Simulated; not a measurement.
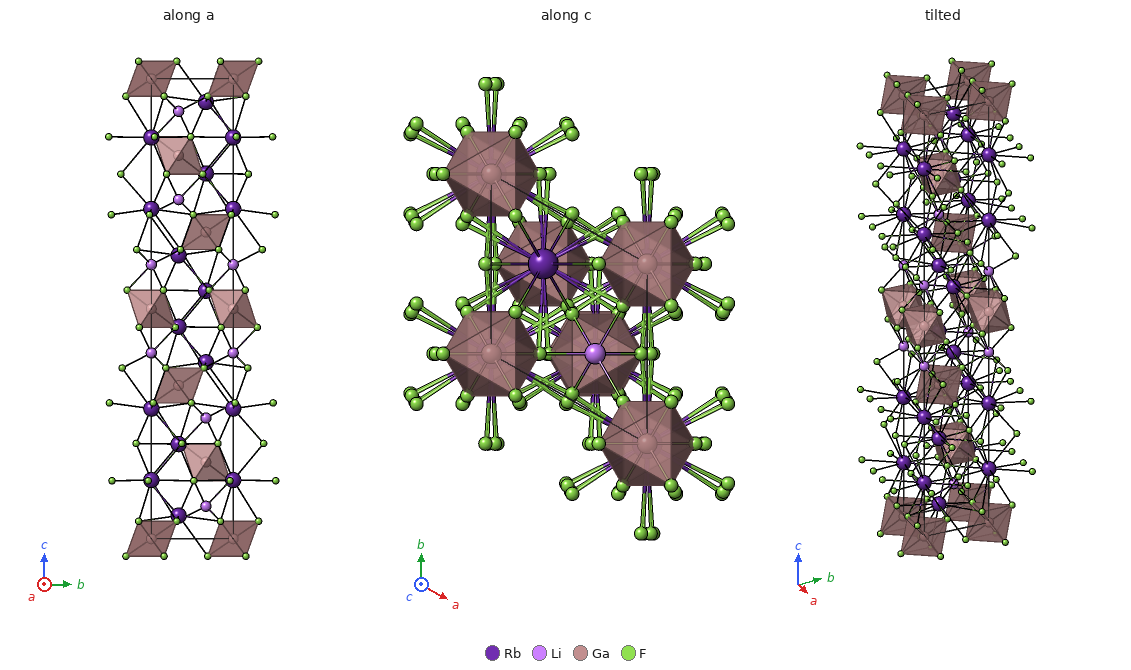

A polyhedral rendering, viewed along the a axis, along the c axis and slightly off an axis. The edges of the conventional unit cell are marked. Some atoms of the next cells are drawn as well.

Cell constants: a = 5.97 Å, b = 5.97 Å, c = 29.04 Å, α = 90.00°, β = 90.00°, γ = 120.00°.

The composition is Rb2LiGaF6.

Question: State the lattice type.

Answer: Rhombohedral (trigonal R) lattice; the crystal system is trigonal.

Question: Describe the environment of the Ga atoms.

Answer: Each Ga has six F in an octahedral arrangement at about 1.9 Å.

Question: Describe the coordination of Rb.

Answer: Each Rb has twelve F at about 2.9 to 3.2 Å.

Question: Describe the connectivity.

Answer: With all bonds counted the structure is a three-dimensional framework. Leaving out the bonds to Li and Rb, what remains is separate GaF6 groups.

Question: What shapes are drawn, and how do they link up?

Answer: The polyhedra are GaF6 octahedra; they share no atoms with one another.

It goes back to a structure listed in the Materials Project. Earlier steps of the study may have refined or changed the cell and positions. It was run through an electronic-structure code as a DFT input.

The run behind this (20 atoms in its input) took 35 s of wall time on one thread of Arm Neoverse V1. The command was `dft run input.yaml --threads 1 --pin off --max-ram 2560MiB --backend cpu --events-out ev --progress --plain --runs-dir out`. The host was shared, so the time is rough. The program was a development build.
